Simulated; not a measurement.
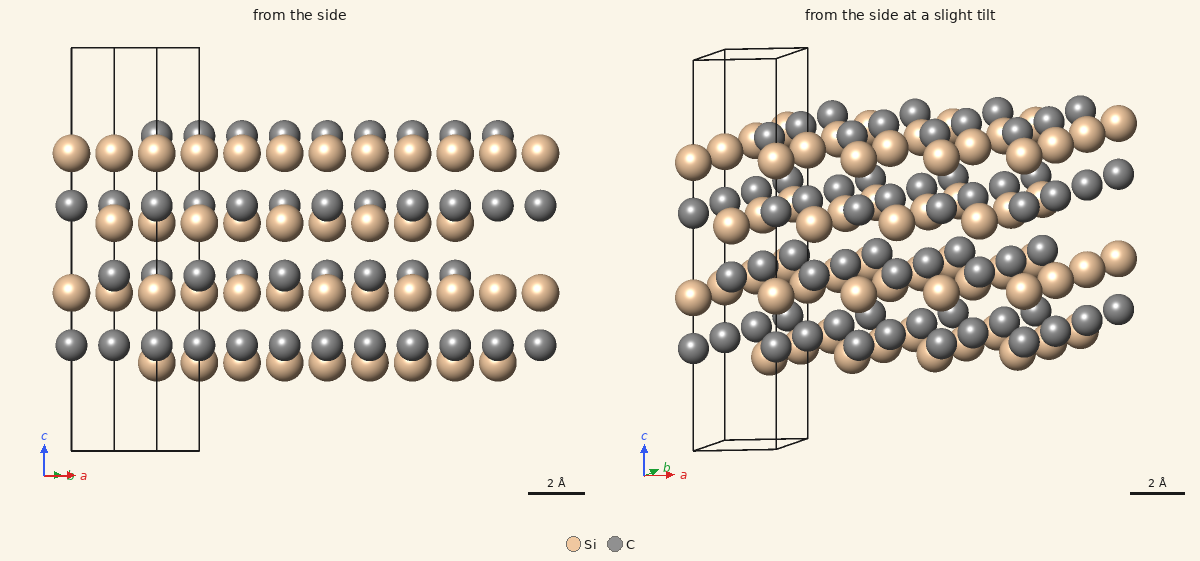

A spheres-only picture of a periodic slab, seen from the side and from the side at a slight tilt. The surface normal points up in side views; the box is the simulation cell. 4×3 cells are drawn in the plane, with atoms at the edges repeated.

The cell holds 4 Si, 4 C.

**Which elements lie outermost on each side?**

The top face ends in C, the bottom face in Si. The faces differ, so the slab can carry a dipole.

**How far apart are the outermost atoms along the normal?**

About 8 Å from the lowest to the highest atom, with about 6 Å of vacuum to the next image.

**Give the sequence of planes from the top.**

Eight planes: C / Si / C / Si / C / Si / C / Si.

Provenance: a structure listed in the Materials Project. The crystal was then opened or pressed together across a cut. It was run through an electronic-structure code as a DFT input.

At this level of theory the run's own cell isn't at rest (forces up to 2.9 eV/Å), so its distances can differ from those at equilibrium, the more so the softer the solid.

The PBE single point behind this (8 atoms in its input) took 9.9 s on 2 threads of Arm Neoverse V2, with a peak memory of 0.37 GiB. Launch command: `dft run input.yaml --threads 2 --pin off --max-ram 5120MiB --backend cpu --events-out ev --progress --plain --runs-dir out`. The host was shared with other jobs. The program was a development build.
